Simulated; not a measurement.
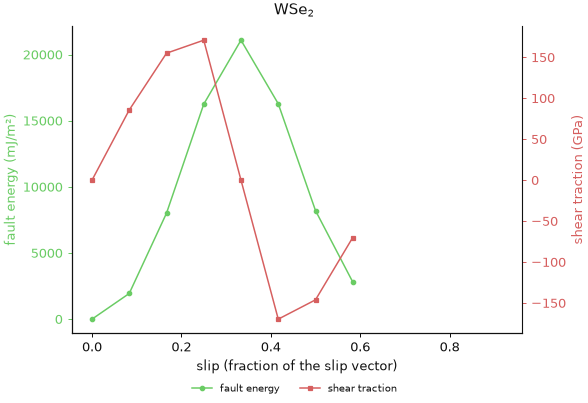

The picture above shows the fault energy and shear traction against slip for WSe₂, space group P6_3/mmc (No. 194).

The given structure:
```yaml
crystal:
  lattice:
    - [-3.32069, 0.00000, 0.00000]
    - [-1.66035, -2.87581, 0.00000]
    - [0.00000, 0.00000, 15.25733]
  atoms:
    - { symbol: W, position: [0.33333, 0.33333, 0.05500] }
    - { symbol: W, position: [0.66667, 0.66667, 0.55500] }
    - { symbol: Se, position: [0.33333, 0.33333, 0.44502] }
    - { symbol: Se, position: [0.66667, 0.66667, 0.94502] }
    - { symbol: Se, position: [0.33333, 0.33333, 0.66498] }
    - { symbol: Se, position: [0.66667, 0.66667, 0.16498] }
```

How it was computed, with an electronic-structure code: rigid slide of a crystal across a plane by tilting cell vector c, one fault a cell, unrelaxed, by plane-wave density functional theory with PAW datasets, free energies less that of the undisturbed cell; scalar-relativistic. Level: PBE, no spin polarisation.

```json
{"setting": "wave cutoff", "value": "420 eV"}
{"setting": "k mesh", "value": "9×9×2"}
{"setting": "occupations", "value": "Gaussian"}
{"setting": "smearing width", "value": "0.05 eV"}
{"setting": "k shift", "value": "(0, 0, 0) (mesh steps)"}
{"setting": "start", "value": "relaxed"}
{"setting": "height of the cut", "value": "0 (fraction of cell vector c)"}
{"setting": "slip vector", "value": "(1, 1) (multiples of cell vectors a and b)"}
```

The points at slip 0.6667, 0.7500, 0.8333 and 0.9167 are left out of the plot. What values does the calculation give there?

| slip (fraction of the slip vector) | fault energy (mJ/m²) | shear traction (GPa) |
| --- | --- | --- |
| 0.6667 | 1315.9 | 0 |
| 0.7500 | 2167.5 | 30 |
| 0.8333 | 3082.8 | −12 |
| 0.9167 | 1274.5 | −45 |

Limits of the calculation: atoms far too close at some points of the scan; gap closes along the scan on a mesh chosen for the insulator; odd k mesh can miss points on the zone edge.

Cost: 12 of the runs behind this (PBE single point; inputs of 6 atoms) needed 5.6 to 27 s of wall time each (median 19 s), on 2 threads of Intel Xeon at 2.7 GHz. Launch command: `dft run input.yaml --threads 2 --pin off --max-ram 5120MiB --backend cpu --events-out ev --progress --plain --runs-dir out`. The hosts were shared, so the times are rough. The program was a development build.
